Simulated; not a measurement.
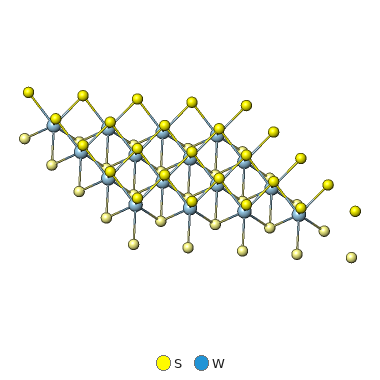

The system is S on a two-dimensional sheet of WS₂ (12 atoms of substrate and one adsorbate in a 2 × 2 cell); the picture shows it without the atoms that are moved over the map. S is moved over the surface cell; relaxed at each place: the height of the adsorbate's atoms; substrate rigid; the origin of the map has the adsorbate above S9. Places are given modulo a cell vector. The map is drawn in real space over the plane of the surface. Grid: 6 × 6 points; 10 points were computed and 26 follow by symmetry. Places are given in fractions of the 1 × 1 surface cell. All energies are given in eV relative to the lowest grid point. Energies and slopes of some neighbouring points disagree (a jump in structure or state, or too coarse a mesh). The magnetic moment jumps between some neighbouring points. All numbers below come from an electronic-structure code, DFT PBE+D3(BJ), scalar-relativistic, plane waves, PAW. Settings: cutoff 420 eV, k-mesh 6×6×1, gaussian smearing 0.05 eV, spin-polarised.

Range: position of S13 along the first surface vector from 0.000 to 0.833; position of S13 along the second surface vector from 0.000 to 0.833.

**What will the energy surface look like?**

The lowest grid point is at the top site over a surface S atom, (0/6, 0/6) of the cell vectors. The highest grid point, a threefold hollow, (4/6, 2/6) of the cell vectors, lies 1.87 eV above the lowest. At the lowest point the adsorbate has 1 S at 1.94 Å as nearest neighbours, at the highest 3 S at 2.71 Å. Its relaxed height above the top atom is 1.94 Å at the lowest and 2.01 Å at the highest point.

```csv
"second ↓, first →",0/6,1/6,2/6,3/6,4/6,5/6
5/6,0.18,0.65,1.71,1.71,0.65,0.18
4/6,0.85,1.71,1.78,1.71,0.85,0.56
3/6,1.53,1.71,1.71,1.53,1.48,1.48
2/6,0.85,0.65,0.85,1.48,1.87,1.48
1/6,0.18,0.18,0.56,1.48,1.48,0.56
0/6,0.00,0.18,0.85,1.53,0.85,0.18
```

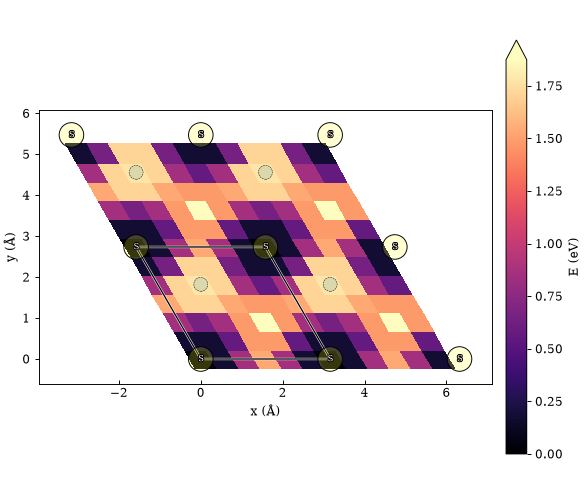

In the figure: one coloured cell a grid point, labelled circles for the atoms of the top layer and small ones for the second layer, the outline of one cell of the 2 × 2 shown, one colour for all values above the top of the scale.

Each point was launched as `dft run input.yaml --threads 4 --pin off --max-ram 12288MiB --backend cpu --events-out ev --progress --plain --runs-dir out`. Time for the 10 points that were run: 34 min on 4 threads of Arm Neoverse V2, on a shared host.

PAW datasets: the set soft_1.
